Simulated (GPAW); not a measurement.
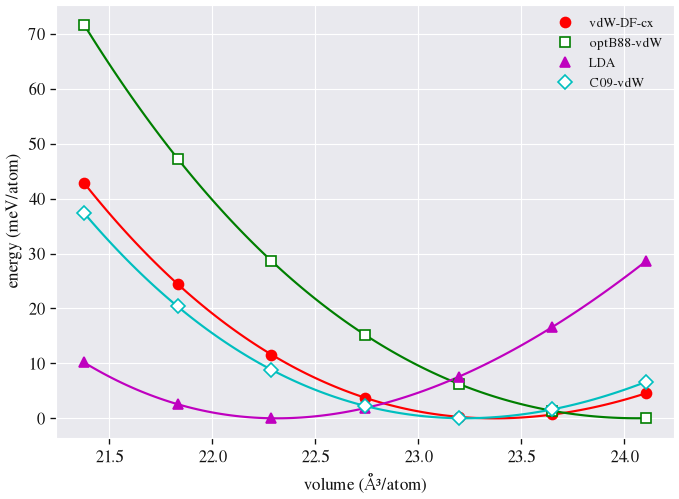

Plotted: energy against volume, with one curve for each functional, for GaAs (space group P6_3mc).

How it was computed, with GPAW 26.7.0: PAW DFT in plane waves, on a grid or in atomic orbitals, no spin polarisation; energies at scaled volumes of the given cell, shape and fractions fixed, counted from the fit's minimum, third-order Birch-Murnaghan fit. All runs: no spin polarisation.

- k mesh: 6×6×3
- occupations: Fermi–Dirac
- smearing width: 0.05 eV
- wave cutoff: 600 eV

Settings that differ: vdW-DF-cx: potentials GPAW-PAW-data-sets-(gpaw-data-1.2.1); optB88-vdW: potentials GPAW-PAW-data-sets-(gpaw-data-1.2.1); LDA: potentials PAW-data-sets-made-by gpaw-setup-for-the-functional; C09-vdW: potentials GPAW-PAW-data-sets-(gpaw-data-1.2.1).

Give the values behind the plot as a table.

vdW-DF-cx:
```json
{"volume (Å³/atom)": "21.38", "energy (meV/atom)": "42.81"}
{"volume (Å³/atom)": "21.83", "energy (meV/atom)": "24.44"}
{"volume (Å³/atom)": "22.29", "energy (meV/atom)": "11.60"}
{"volume (Å³/atom)": "22.74", "energy (meV/atom)": "3.73"}
{"volume (Å³/atom)": "23.20", "energy (meV/atom)": "0.27"}
{"volume (Å³/atom)": "23.65", "energy (meV/atom)": "0.71"}
{"volume (Å³/atom)": "24.11", "energy (meV/atom)": "4.57"}
```

optB88-vdW:
```json
{"volume (Å³/atom)": "21.38", "energy (meV/atom)": "71.66"}
{"volume (Å³/atom)": "21.83", "energy (meV/atom)": "47.29"}
{"volume (Å³/atom)": "22.29", "energy (meV/atom)": "28.65"}
{"volume (Å³/atom)": "22.74", "energy (meV/atom)": "15.16"}
{"volume (Å³/atom)": "23.20", "energy (meV/atom)": "6.26"}
{"volume (Å³/atom)": "23.65", "energy (meV/atom)": "1.38"}
{"volume (Å³/atom)": "24.11", "energy (meV/atom)": "0.00"}
```

LDA:
```json
{"volume (Å³/atom)": "21.38", "energy (meV/atom)": "10.17"}
{"volume (Å³/atom)": "21.83", "energy (meV/atom)": "2.59"}
{"volume (Å³/atom)": "22.29", "energy (meV/atom)": "0.00"}
{"volume (Å³/atom)": "22.74", "energy (meV/atom)": "1.84"}
{"volume (Å³/atom)": "23.20", "energy (meV/atom)": "7.57"}
{"volume (Å³/atom)": "23.65", "energy (meV/atom)": "16.64"}
{"volume (Å³/atom)": "24.11", "energy (meV/atom)": "28.61"}
```

C09-vdW:
```json
{"volume (Å³/atom)": "21.38", "energy (meV/atom)": "37.39"}
{"volume (Å³/atom)": "21.83", "energy (meV/atom)": "20.37"}
{"volume (Å³/atom)": "22.29", "energy (meV/atom)": "8.84"}
{"volume (Å³/atom)": "22.74", "energy (meV/atom)": "2.24"}
{"volume (Å³/atom)": "23.20", "energy (meV/atom)": "0.01"}
{"volume (Å³/atom)": "23.65", "energy (meV/atom)": "1.63"}
{"volume (Å³/atom)": "24.11", "energy (meV/atom)": "6.62"}
```

Caveats: the fit and the printed pressures may not fully agree, or the minimum may lie near the end of the range (optB88-vdW); the atomic fractions, and in a volume scan the shape, are frozen while scaling, which makes layered, chain and framework solids too stiff.

Wall time of the runs with 4 atoms in the input: C09-vdW equation of state, 45 s; optB88-vdW equation of state, 95 s; LDA equation of state, 2.1 min; vdW-DF-cx equation of state, 2.4 min. They ran on one thread of various AMD EPYC and Intel Xeon processors. This isn't a like-for-like benchmark. The hosts were shared with other jobs.
